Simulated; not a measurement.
## What a change does: single-point calculation on TiSi₂

System: TiSi₂ (Immm, 3 atoms in the cell).
Method of the first run: Kohn-Sham DFT of a periodic cell, LDA, built-in PAW, no spin polarisation.

The structure derives from a Materials Project entry. Text and figures count atoms from 1; the logs count them from 0 in places.

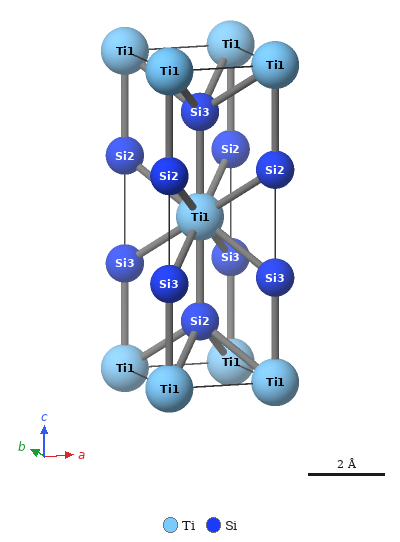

The input geometry (ball-and-stick view of the cell 2 times as large as that of the calculation, set on its symmetry axes, seen slightly off an axis; atoms are numbered from 1 in the order of the input).

## Input, the first run
```yaml
crystal:
  lattice:
    - [-1.4922541174, 1.7346606101, 4.2675115011]
    - [1.4922541174, -1.7346606101, 4.2675115011]
    - [1.4922541174, 1.7346606101, -4.2675115011]
  atoms:
    - { symbol: Ti, position: [0.0, 0.0, 0.0] }
    - { symbol: Si, position: [0.670078, 0.670078, 0.0] }
    - { symbol: Si, position: [0.329922, 0.329922, 0.0] }
hamiltonian:
  xc: lda
  pseudopotentials: { kind: paw }
kpoints:
  mp_grid: { grid: [12, 12, 12] }
scf:
  occupations: { method: fermi_dirac, width: 0.05 }
output:
  forces: true
  stress: true
  eigenvalues: true
```

Command:
```bash
dft run input.yaml --threads 2 --pin off --max-ram 5632MiB --backend cpu --events-out ev --progress --plain --runs-dir out
```

Hardware: 2 threads of Intel Xeon @ 2.50GHz (Skylake/Cascade Lake), 189 GiB of memory available, shared host.

## Output, shortened to warnings, some set-up lines, iterations and results (the first run)
```
Basis set: ecut = 420 eV, 859 PW (Γ), FFT grids on a1+a3, a2+a3, a3
Symmetry: 8 space group operations
k-points: 280 of 1728
Initial density: superposition of atomic densities (neutral atoms: chi_scale 0, normalization atom), corrected by the library's trained network
[...]
SCF iter   1: F=—  HF=-3668.958351 eV  |F-HF|=—  |Δ(HF+E_count)|=         —  Δρ=6.35e-3  dr2=2.34e-2  ethr=1.77e-3  ⟨swp⟩=5.1  Hψ=21955  notcnv=0
SCF iter   2: F=—  HF=-3668.954352 eV  |F-HF|=—  |Δ(HF+E_count)|=   4.00e-3  Δρ=3.90e-3  dr2=5.71e-3  ethr=1.17e-4  ⟨swp⟩=1.4  Hψ=6343  notcnv=0
SCF iter   3: F=—  HF=-3668.953267 eV  |F-HF|=—  |Δ(HF+E_count)|=   1.08e-3  Δρ=2.04e-3  dr2=3.30e-3  ethr=2.85e-5  ⟨swp⟩=2.0  Hψ=7215  notcnv=0
SCF iter   4: F=—  HF=-3668.952679 eV  |F-HF|=—  |Δ(HF+E_count)|=   5.88e-4  Δρ=3.13e-4  dr2=2.79e-5  ethr=1.65e-5  ⟨swp⟩=2.0  Hψ=5614  notcnv=0
SCF iter   5: F=—  HF=-3668.952671 eV  |F-HF|=—  |Δ(HF+E_count)|=   8.30e-6  Δρ=5.27e-5  dr2=8.16e-7  ethr=1.40e-7  ⟨swp⟩=2.6  Hψ=6384  notcnv=0
SCF iter   6: F=—  HF=-3668.952671 eV  |F-HF|=—  |Δ(HF+E_count)|=   2.86e-8  Δρ=1.58e-5  dr2=1.49e-7  ethr=5.00e-10  ⟨swp⟩=5.0  Hψ=17494  notcnv=0
SCF iter   7: F=-3668.952671 eV  HF=-3668.952671 eV  |F-HF|=3.32e-10  |Δ(HF+E_count)|=   2.25e-8  Δρ=1.42e-6  dr2=8.84e-10  ethr=5.00e-10  ⟨swp⟩=3.8  Hψ=11114  notcnv=0
SCF 1 converged in 7 iterations: F = -3668.952671 eV  dr2 = 8.84e-10
SCF converged after 7 iterations
Free energy (F): -3668.952671 eV
Harris-Foulkes:  -3668.952671 eV  (|F-HF|=3.32e-10)
Internal energy: -3668.940677 eV  (E = F + TS)
E sigma→0 (E₀):  -3668.946674 eV
Entropy (-TS):   -0.011994 eV (-3.998 meV/atom)
Fermi energy:    11.592112 eV
--- Per-component energies (eV) ---
  E_band       = -122.699153
  E_kinetic    = 355.952123
  E_local      = -1053.423072  (includes V_loc(G=0)·N_el)
  E_nonlocal   = 63.928810
  E_hartree    = 453.372579
  E_xc         = -208.730800
  E_vxc        = -219.141146  (∫ρ·V_xc dr)
  E_paw        = -1970.530244  (= ΣΔE_a)
  E_vpaw       = -176.761493  (= ΣTr[D̂ρ^β])
  E_aug_tail   = 0.000103  (compensation charges beyond the density's cutoff)
  E_ewald      = -1310.004789
  E_core_change = 0.494612  (= ΣΔE_core)
  E_smearing   = -0.011994  (= −TS)
  E_closure    = -0.000000  (closes the sum)
  Σ components = -3668.952671   (vs F -3668.952671, Δ=0.00e0)
--- Forces (eV/Å), atoms counted from 1 ---
  atom   1  Ti     0.00000000     0.00000000     0.00000000
  atom   2  Si     0.00000000     0.00000000    -0.14288156
  atom   3  Si     0.00000000     0.00000000     0.14288156
  max |Σ_I F_I| component: 0.00e0 eV/Å
--- Stress (GPa, compression-positive) ---
      -10.040732       0.000000       0.000000
        0.000000     -11.368234       0.000000
        0.000000       0.000000     -11.881292
  P = ⅓ Tr σ = -11.0968 GPa (-110.968 kbar)
```

The second run used a changed input.

## The two runs side by side

| quantity | the first run | the second run |
| --- | --- | --- |
| outcome | converged | converged |
| free energy per atom (eV) | −1222.9842 | −1239.4407 |
| energy per atom, smearing taken to zero (eV) | −1222.9822 | −1239.4387 |
| gap on the mesh (eV) | 0.00 | 0.00 |
| pressure (GPa) | −11.10 | −8.43 |
| largest force (eV/Å) | 0.143 | 0.094 |
| SCF iterations | 7 | 6 |
| irreducible k-points | 280 | 280 |
| plane waves at Γ | 859 | 859 |
| wall time (shared host) | 13 s | 12 s |

What was changed in the input?

The change (lines with − go, lines with + come):
```diff
-  xc: lda
+  xc: pbesol
```

The total energies belong to different methods, so their difference says nothing on which is more stable or more accurate. The pressure goes from −11.10 to −8.43 GPa. The largest force goes from 0.143 to 0.094 eV/Å. The functional changes from LDA to PBEsol. Along LDA, PBEsol, PBE and RPBE the binding weakens and the preferred volume grows, so the same cell is under more pressure with the later ones. The SCF takes 6 iterations against 7.

## Output, shortened to warnings, some set-up lines, iterations and results (the second run)
```
Basis set: ecut = 420 eV, 859 PW (Γ), FFT grids on a1+a3, a2+a3, a3, exchange–correlation on 48×40×72 points (8 copies of the dense FFT grid, shifted against one another)
Symmetry: 8 space group operations
k-points: 280 of 1728
Initial density: superposition of atomic densities (neutral atoms: chi_scale 0, normalization atom), corrected by the library's trained network
[...]
SCF iter   1: F=—  HF=-3718.326460 eV  |F-HF|=—  |Δ(HF+E_count)|=         —  Δρ=5.46e-3  dr2=1.37e-2  ethr=1.77e-3  ⟨swp⟩=5.1  Hψ=21766  notcnv=0
SCF iter   2: F=—  HF=-3718.323461 eV  |F-HF|=—  |Δ(HF+E_count)|=   3.00e-3  Δρ=2.99e-3  dr2=5.29e-3  ethr=6.87e-5  ⟨swp⟩=2.0  Hψ=7188  notcnv=0
SCF iter   3: F=—  HF=-3718.322211 eV  |F-HF|=—  |Δ(HF+E_count)|=   1.25e-3  Δρ=1.38e-3  dr2=9.66e-4  ethr=2.64e-5  ⟨swp⟩=2.2  Hψ=5117  notcnv=0
SCF iter   4: F=—  HF=-3718.322018 eV  |F-HF|=—  |Δ(HF+E_count)|=   1.93e-4  Δρ=2.76e-4  dr2=2.62e-5  ethr=4.83e-6  ⟨swp⟩=2.9  Hψ=7298  notcnv=0
SCF iter   5: F=—  HF=-3718.321989 eV  |F-HF|=—  |Δ(HF+E_count)|=   2.88e-5  Δρ=4.76e-5  dr2=5.65e-7  ethr=1.31e-7  ⟨swp⟩=2.7  Hψ=6186  notcnv=0
SCF iter   6: F=-3718.321989 eV  HF=-3718.321989 eV  |F-HF|=1.39e-8  |Δ(HF+E_count)|=   3.46e-8  Δρ=7.74e-6  dr2=2.75e-8  ethr=5.00e-10  ⟨swp⟩=5.0  Hψ=16898  notcnv=0
SCF 1 converged in 6 iterations: F = -3718.321989 eV  dr2 = 2.75e-8
SCF converged after 6 iterations
Free energy (F): -3718.321989 eV
Harris-Foulkes:  -3718.321989 eV  (|F-HF|=1.39e-8)
Internal energy: -3718.310219 eV  (E = F + TS)
E sigma→0 (E₀):  -3718.316104 eV
Entropy (-TS):   -0.011770 eV (-3.923 meV/atom)
Fermi energy:    11.766325 eV
--- Per-component energies (eV) ---
  E_band       = -121.081418
  E_kinetic    = 355.546296
  E_local      = -1047.427863  (includes V_loc(G=0)·N_el)
  E_nonlocal   = 59.155821
  E_hartree    = 452.476085
  E_xc         = -208.653669
  E_vxc        = -218.583543  (∫ρ·V_xc dr)
  E_paw        = -2019.604722  (= ΣΔE_a)
  E_vpaw       = -174.720239  (= ΣTr[D̂ρ^β])
  E_aug_tail   = 0.000115  (compensation charges beyond the density's cutoff)
  E_ewald      = -1310.004789
  E_core_change = 0.202506  (= ΣΔE_core)
  E_smearing   = -0.011770  (= −TS)
  E_closure    = 0.000000  (closes the sum)
  Σ components = -3718.321989   (vs F -3718.321989, Δ=0.00e0)
--- Forces (eV/Å), atoms counted from 1 ---
  atom   1  Ti     0.00000000     0.00000000     0.00000000
  atom   2  Si     0.00000000     0.00000000    -0.09364476
  atom   3  Si     0.00000000     0.00000000     0.09364476
  max |Σ_I F_I| component: 1.39e-17 eV/Å
--- Stress (GPa, compression-positive) ---
       -7.467184       0.000000       0.000000
        0.000000      -8.676282       0.000000
        0.000000       0.000000      -9.156254
  P = ⅓ Tr σ = -8.4332 GPa (-84.332 kbar)
```

For the first run: The cell is under a tension of 11.1 GPa at this level, so it is not at its volume of zero pressure. For the second run: The cell is under a tension of 8.4 GPa at this level, so it is not at its volume of zero pressure.
